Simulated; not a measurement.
Given this structure:

```cif
data_structure
_symmetry_space_group_name_H-M 'P 1'
_symmetry_Int_Tables_number 1
_cell_length_a 5.3611
_cell_length_b 5.3611
_cell_length_c 5.3611
_cell_angle_alpha 90.000
_cell_angle_beta 90.000
_cell_angle_gamma 90.000
_cell_volume 154.08
loop_
_atom_site_label
_atom_site_type_symbol
_atom_site_fract_x
_atom_site_fract_y
_atom_site_fract_z
_atom_site_occupancy
Zn1 Zn 0.00000 0.00000 0.00000 1
Se1 Se 0.25000 0.25000 0.25000 1
Zn2 Zn 0.00000 0.50000 0.50000 1
Se2 Se 0.25000 0.75000 0.75000 1
Zn3 Zn 0.50000 0.00000 0.50000 1
Se3 Se 0.75000 0.25000 0.75000 1
Zn4 Zn 0.50000 0.50000 0.00000 1
Se4 Se 0.75000 0.75000 0.25000 1
```

Question: Interpret the file: composition, symmetry and coordination.

Answer: The stoichiometry is ZnSe. It is face-centred cubic, space group F-43m (No. 216). The prototype is zinc blende (sphalerite type). There are 8 atoms in the cell: 4 Zn, 4 Se. The polyhedra are ZnSe4 tetrahedra; they share corners. Zn is linked to four Se in a tetrahedral arrangement at 2.32 Å. The Se atoms are each bonded to four Zn in a tetrahedral arrangement at 2.32 Å. The bonds build a three-dimensional framework.

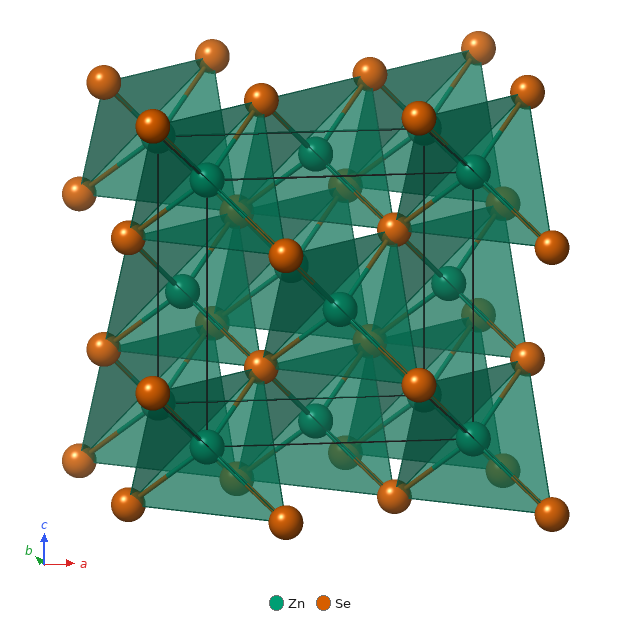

The crystal in a polyhedral representation, seen slightly off an axis. Thin lines show the conventional unit cell, with boundary atoms drawn in all their periodic places. Some atoms of the next cells are drawn as well. Colours: zinc teal, selenium orange.

The initial geometry was a structure as deposited in the Crystallography Open Database. It was relaxed with DFT PBE, scalar-relativistic, plane waves, PAW under a constraint or pressure on the cell, so some stress remains.

At this level of theory the cell isn't at rest (compressed, at 18 GPa), so its distances can differ from those at equilibrium, the more so the softer the solid.

The PBE cell relaxation behind this (2 atoms in its input) took 9.8 s (wall time) on one thread of Intel Xeon 6975P-C (Granite Rapids), with a peak memory of 0.39 GiB. The command was `dft run input.yaml --threads 1 --pin off --max-ram 3072MiB --backend cpu --events-out ev --progress --plain --runs-dir out`. The host was shared, and the program was a development build.
